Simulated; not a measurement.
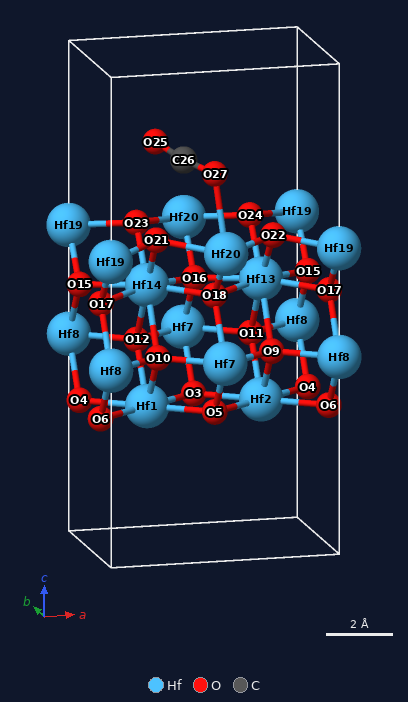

Figure 1. The structure as given in the input (ball-and-stick view of the cell of the calculation, with the vacuum cut short, seen slightly off an axis; atoms are numbered from 1 in the order of the input). An atom can appear more than once, as a periodic image.

# Run report: Hf8CO18, single-point calculation (part 1 of 2)

The run: single-point calculation of Hf8CO18 (slab, 27 atoms in the cell). Method and program: DFT PBE+D3(BJ), scalar-relativistic, plane waves, PAW, no spin polarisation.

The structure derives from an entry of the Crystallography Open Database. It belongs to a series of runs on one base structure; here: the whole at its places in the relaxed adsorbed structure. Figures and captions count atoms from 1; the log counts them from 0 in places.

Output
```
Engine: dft, x86_64-unknown-linux-gnu
Pseudopotentials: kind: paw
Pseudopotential: Hf, paw, valence charge 26, recommended cutoff 420 eV (normal), Hf.paw
Pseudopotential: O, paw, valence charge 6, recommended cutoff 420 eV (normal), O.paw
Pseudopotential: C, paw, valence charge 4, recommended cutoff 420 eV (normal), C.paw
Functional definition: PBE
  parameter kappa = 0.804
  parameter beta = 0.06672455060314922
  exchange = pbe_x(kappa = kappa, mu = beta*pi^2/3)
  correlation = pbe_c(beta = beta)
Crystal: 27 atoms, lattice volume = 936.193 Å³
Basis set: ecut = 420 eV, 18299 PW (Γ), exchange–correlation on 96×72×360 points (8 copies of the dense FFT grid, shifted against one another)
Bands: 192, of which v1, the nominal top of the filled ones, is band 160 counted from 1 (159 counted from 0)
Symmetry: 1 space group operations
Space group: P1 (ITA 1), of the structure as read, at distance tolerance 9.8e-5 Å
k-points: 4 of 6 (time reversal used)
Non-local potential: Hf, projectors of the file, l = 0: 3, l = 1: 2, l = 2: 2, l = 3: 3
Non-local potential: O, projectors of the file, l = 0: 2, l = 1: 2, l = 2: 1
Non-local potential: C, projectors of the file, l = 0: 2, l = 1: 2, l = 2: 1
PAW form: soft (Blöchl's): semilocal exchange-correlation on the pseudo side does not see the compensation charge
PAW one-centre angular grid: Hf, 590 points (default); XC on 64 Gauss nodes
PAW one-centre angular grid: O, 110 points (default); XC on 64 Gauss nodes
PAW one-centre angular grid: C, 110 points (default); XC on 64 Gauss nodes
Initial density: superposition of atomic densities (neutral atoms: chi_scale 0, normalization atom), corrected by the library's trained network
Initial wavefunctions: pseudopotential atomic-orbital guess
Functional: x = pbe(κ = 0.804, μ = 0.2195149727645171), c = pbe(β = 0.06672455060314922)
SCF iter   1: F=—  HF=-136273.041401 eV  |F-HF|=—  |Δ(HF+E_count)|=         —  Δρ=4.33e-3  dr2=3.12e-1  ethr=1.77e-3  p=-0.226 e·Å  D=-4.36e-2 V/Å  ΔV_dip=1.12 eV  dr2_dipole=2.81e-2  V_vac-E_F(+/−)=4.20/3.08 eV  ⟨swp⟩=6.2  Hψ=2798  notcnv=0  defer=29
efield: sawtooth ramp at fractional position 0.9526 (placed from the atoms, in the widest stretch of the axis that holds none; the zero of the levels goes with the place), width 0.0400; the density the first Hamiltonian is built on has a dipole p = -0.226 e·Å; the dipole correction subtracts the counter field D = -4.36e-2 V/Å, which shifts the + side's vacuum level by +1.12 eV against the − side's; the planar-averaged density in the ramp window peaks in size at 6.5e-6 e/Å³
preconditioner: auto → Resta (q_TF=auto, 2.281 Å⁻¹)  ε∞=2.5  [insulator: Δε(μ)=1.854 eV  Ē_g=17.019 eV  σ=0.050 eV  W_gap=1.00  n_scr=184 (ndim 8)  ℏωp=21.2 eV  f_vac=0.648  D(μ)=0.00/eV (n_scr^D=0)  ε∞_Penn≈2.5  vacuum switching on, ρ_ref=2.1e-2 e/Å³]
SCF iter   2: F=—  HF=-136272.981482 eV  |F-HF|=—  |Δ(HF+E_count)|=   5.99e-2  Δρ=2.80e-3  dr2=6.46e-2  ethr=9.76e-5  p=-0.087 e·Å  D=-1.68e-2 V/Å  ΔV_dip=0.43 eV  dr2_dipole=5.89e-4  V_vac-E_F(+/−)=3.24/2.81 eV  ⟨swp⟩=2.8  Hψ=1421  notcnv=0  defer=109
SCF iter   3: F=—  HF=-136272.970257 eV  |F-HF|=—  |Δ(HF+E_count)|=   1.12e-2  Δρ=1.13e-3  dr2=1.50e-2  ethr=2.02e-5  p=-0.060 e·Å  D=-1.16e-2 V/Å  ΔV_dip=0.30 eV  dr2_dipole=3.16e-4  V_vac-E_F(+/−)=3.10/2.80 eV  ⟨swp⟩=2.2  Hψ=1365  notcnv=0  defer=108
SCF iter   4: F=—  HF=-136272.968281 eV  |F-HF|=—  |Δ(HF+E_count)|=   1.98e-3  Δρ=4.64e-4  dr2=2.35e-3  ethr=4.70e-6  p=-0.044 e·Å  D=-8.45e-3 V/Å  ΔV_dip=0.22 eV  dr2_dipole=1.95e-4  V_vac-E_F(+/−)=2.94/2.72 eV  ⟨swp⟩=2.0  Hψ=1131  notcnv=0  defer=108
SCF iter   5: F=—  HF=-136272.968200 eV  |F-HF|=—  |Δ(HF+E_count)|=   8.14e-5  Δρ=1.78e-4  dr2=2.86e-4  ethr=7.34e-7  p=-0.028 e·Å  D=-5.40e-3 V/Å  ΔV_dip=0.14 eV  dr2_dipole=1.29e-7  V_vac-E_F(+/−)=2.83/2.69 eV  ⟨swp⟩=2.2  Hψ=1221  notcnv=0  defer=108
SCF iter   6: F=—  HF=-136272.968229 eV  |F-HF|=—  |Δ(HF+E_count)|=   2.98e-5  Δρ=6.85e-5  dr2=3.56e-5  ethr=8.94e-8  p=-0.027 e·Å  D=-5.13e-3 V/Å  ΔV_dip=0.13 eV  dr2_dipole=5.65e-10  V_vac-E_F(+/−)=2.81/2.68 eV  ⟨swp⟩=2.5  Hψ=1349  notcnv=0  defer=107
SCF iter   7: F=—  HF=-136272.968095 eV  |F-HF|=—  |Δ(HF+E_count)|=   1.34e-4  Δρ=2.48e-5  dr2=5.09e-6  ethr=1.11e-8  p=-0.027 e·Å  D=-5.15e-3 V/Å  ΔV_dip=0.13 eV  dr2_dipole=3.26e-8  V_vac-E_F(+/−)=2.81/2.68 eV  ⟨swp⟩=2.2  Hψ=1199  notcnv=0  defer=107
SCF iter   8: F=—  HF=-136272.968098 eV  |F-HF|=—  |Δ(HF+E_count)|=   2.45e-6  Δρ=8.83e-6  dr2=6.10e-7  ethr=1.59e-9  p=-0.027 e·Å  D=-5.15e-3 V/Å  ΔV_dip=0.13 eV  dr2_dipole=9.85e-10  V_vac-E_F(+/−)=2.81/2.68 eV  ⟨swp⟩=2.5  Hψ=1194  notcnv=0  defer=107
SCF iter   9: F=-136272.968098 eV  HF=-136272.968098 eV  |F-HF|=3.77e-8  |Δ(HF+E_count)|=   5.19e-7  Δρ=3.32e-6  dr2=8.96e-8  ethr=3.13e-11  p=-0.027 e·Å  D=-5.15e-3 V/Å  ΔV_dip=0.13 eV  dr2_dipole=5.54e-10  V_vac-E_F(+/−)=2.81/2.68 eV  ⟨swp⟩=19.2  Hψ=4466  notcnv=0
SCF 1 converged in 9 iterations: F = -136272.968098 eV  dr2 = 8.96e-8
  greatest PAW one-centre occupation: 0.999 electrons in one spin orbital (limit 2), on the Hf atom at site 7 (counted from 0), in its partial waves of l = 3
```

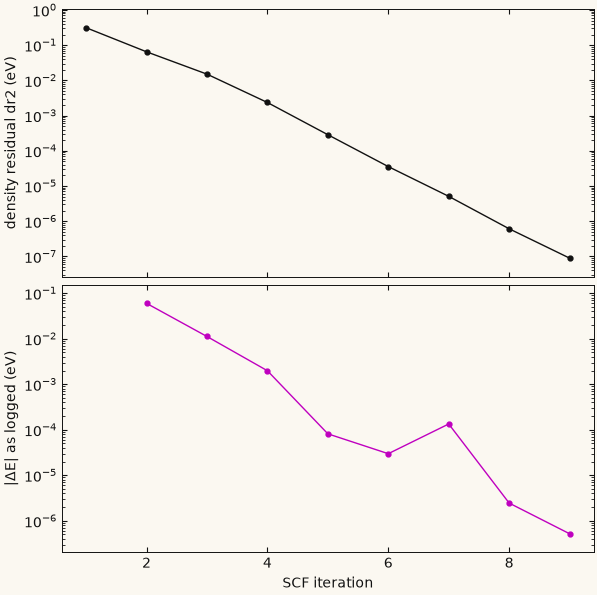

Figure 2. Convergence of the self-consistent field: density residual dr2 and size of the energy change against the SCF iteration. The residual falls at every step.

```
SCF converged after 9 iterations
Free energy (F): -136272.968098 eV
Harris-Foulkes:  -136272.968098 eV  (|F-HF|=3.77e-8)
Internal energy: -136272.968098 eV  (E = F + TS)
E sigma→0 (E₀):  -136272.968098 eV
Fermi energy:    3.270519 eV
Dipole field:    D = -0.005166 V/Å  (p = -0.026727 e·Å, saw-weighted, corrected)
Work function:   Φ+ = 2.8110 eV   Φ− = 2.6781 eV
Levels:          The Fermi level and band energies are counted from a zero that moves with the ramp; work functions are not
--- Per-component energies (eV) ---
  E_band       = -4202.584535
  E_kinetic    = 6582.218584
  E_local      = -581139.734704  (includes V_loc(G=0)·N_el)
  E_nonlocal   = -9056.070559
  E_hartree    = 286255.579233
  E_xc         = -3764.172070
  E_vxc        = -3867.588155  (∫ρ·V_xc dr)
  E_paw        = -58352.601124  (= ΣΔE_a)
  E_vpaw       = 10769.320185  (= ΣTr[D̂ρ^β])
  E_aug_tail   = 0.044415  (compensation charges beyond the density's cutoff)
  E_efield     = 0.000069  (sawtooth field / dipole correction)
  E_vefield    = -1.975279  (∫n·V_field dr)
  E_ewald      = 223205.913025
  E_disp       = -4.144968  (pairwise vdW)
  E_smearing   = -0.000000  (= −TS)
  E_closure    = -0.000000  (closes the sum)
  Σ components = -136272.968098   (vs F -136272.968098, Δ=0.00e0)
--- Forces (eV/Å), atoms counted from 1 ---
  atom   1  Hf    -0.01140358    -0.00659851     4.56976723
  atom   2  Hf     0.01172238     0.04327477     4.54245998
  atom   3  O     -0.00327965    -0.94625507    -0.93719381
  atom   4  O      0.00320475    -0.97743472    -0.98305485
  atom   5  O      0.01640458     0.92781123    -0.93156842
  atom   6  O     -0.01680959     0.92627917    -0.91945828
  atom   7  Hf    -0.04257328    -0.04699357    -3.03537260
  atom   8  Hf     0.03957529    -0.06063947    -3.18832317
  atom   9  O     -0.10969710     0.46507577     0.30773528
  atom  10  O      0.10691269     0.47260832     0.14365981
  atom  11  O      0.02623457    -0.40090076     0.15167280
  atom  12  O     -0.02290849    -0.39637000     0.27909314
  atom  13  Hf    -0.00531143    -0.00192505    -0.03579828
  atom  14  Hf     0.00762430    -0.00849306    -0.00516728
  atom  15  O     -0.00739560    -0.00296288     0.00094936
  atom  16  O      0.00724279     0.00260883     0.01538806
  atom  17  O      0.00070557    -0.00640761     0.01212935
  atom  18  O     -0.00521756    -0.00188046     0.01684683
  atom  19  Hf     0.02577260     0.01892165    -0.01296102
  atom  20  Hf    -0.01497591     0.00765198    -0.02763847
  atom  21  O     -0.01597085     0.00407158     0.01998814
  atom  22  O      0.00482984    -0.00764255     0.01123851
  atom  23  O      0.01228029     0.00242576    -0.00264053
  atom  24  O     -0.00631531    -0.00008391     0.01240676
  atom  25  O     -0.00430420    -0.01636272    -0.01657218
  atom  26  C      0.01540989     0.00766703     0.00696608
  atom  27  O     -0.01175583     0.00255614     0.00528856
  max |Σ_I F_I| component: 1.59e-4 eV/Å
--- Band table (eV) ---
  k-point 0: bands = ["-60.0552", "-60.0274", "-60.0253", "-60.0192", "-59.9521", "-59.9450", "-59.5414", "-59.5214", "-29.1217", "-29.0414", "-29.0012", "-28.9088", "-28.9004", "-28.8043", "-28.8025", "-28.7915", "-28.6752", "-28.6726", "-28.6535", "-28.6012", "-28.5988", "-28.5789", "-28.5742", "-28.5223", "-28.4782", "-28.3658", "-28.3360", "-28.2481", "-28.2249", "-28.2159", "-28.2052", "-28.1126", "-23.1939", "-22.1922", "-17.3466", "-16.4141", "-16.3518", "-16.0274", "-16.0205", "-15.6540",
      "-15.4140", "-15.2006", "-15.0501", "-14.9821", "-14.8859", "-14.8351", "-14.6007", "-14.4013", "-14.2516", "-13.8298", "-10.0258", "-10.0180", "-10.0174", "-10.0075", "-9.9936", "-9.9813", "-9.9812", "-9.9687", "-9.9589", "-9.9568", "-9.9484", "-9.9437", "-9.9395", "-9.9300", "-9.9295", "-9.9274", "-9.9255", "-9.9228", "-9.8953", "-9.8941", "-9.8730", "-9.8693", "-9.8558", "-9.8534", "-9.8523", "-9.8498", "-9.8488", "-9.8401", "-9.8345", "-9.8265",
      "-9.8248", "-9.8232", "-9.8188", "-9.8164", "-9.8162", "-9.8112", "-9.8090", "-9.7978", "-9.7906", "-9.7864", "-9.7857", "-9.7110", "-9.4312", "-9.4279", "-9.4181", "-9.4180", "-9.4162", "-9.4150", "-9.4013", "-9.3989", "-9.3950", "-9.3917", "-9.3915", "-9.3896", "-9.3786", "-9.3163", "-8.3395", "-7.0011", "-6.7490", "-6.6852", "-5.0310", "-4.7627", "-4.5595", "-4.0073", "-3.8063", "-3.7876", "-3.4849", "-3.3783", "-3.2933", "-3.2478",
      "-2.8894", "-2.8035", "-2.7282", "-2.6607", "-2.6302", "-2.6045", "-2.5582", "-2.3706", "-2.3184", "-1.8982", "-1.6999", "-1.4563", "-1.3953", "-1.3514", "-1.3219", "-1.3022", "-1.0604", "-0.9616", "-0.8257", "-0.6990", "-0.6918", "-0.5731", "-0.4930", "-0.2565", "-0.1568", "-0.0998", "-0.0871", "-0.0653", "0.0179", "0.1148", "0.2286", "0.6177", "0.7571", "0.8411", "1.1223", "1.1666", "1.1769", "1.5955", "2.0230", "2.4372",
      "4.1039", "4.4700", "4.6936", "4.9388", "5.0642", "5.2066", "5.3361", "5.3637", "5.4272", "5.5277", "5.6565", "5.7054", "5.7565", "5.8581", "5.9067", "6.0031", "6.0836", "6.2057", "6.4280", "6.4761", "6.5760", "6.6290", "6.6382", "6.6572", "6.8260", "6.8354", "7.0280", "7.4458", "7.5023", "7.6087", "7.9702", "8.1635"]
```

Timing: the PBE+D3(BJ) single point behind this (27 atoms in its input) took 28 s on 4 threads of Intel Xeon Platinum 8259CL (Skylake/Cascade Lake), with a peak memory of 2.8 GiB. The command was `dft run input.yaml --threads 4 --pin off --max-ram 10240MiB --backend cpu --events-out ev --progress --plain --runs-dir out`. The host was shared with other jobs. The program was a development build.
